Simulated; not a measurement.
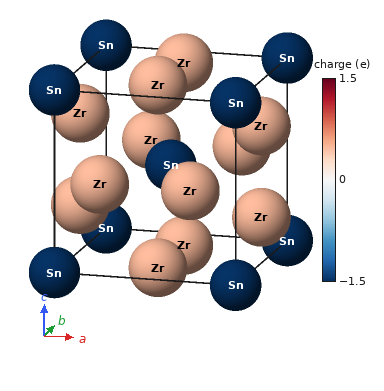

Structure drawing (spheres-only), viewed slightly off an axis. Thin lines show the simulation cell, with boundary atoms drawn in all their periodic places. The atoms of this Zr₃Sn cell are coloured by their Bader charge.

Level of theory and settings: DFT, PAW plane waves, PBE, E_cut = 420 eV, a 6×6×6 k-point grid, Fermi-Dirac smearing of 0.1 eV, no spin polarisation.

**Summarise the charge transfer.**

Most positive: Zr; most negative: Sn. Charges: about Zr +0.5 e; Sn -1.5 e.

Shown is a structure as deposited in the Crystallography Open Database, scaled to 99.3 % of the listed volume, as it stood before any relaxation. It was run through an electronic-structure code as a DFT input.

Run time: the run behind this (8 atoms in its input) needed 57 s of wall time on one thread (processor not recorded). The program was a development build.
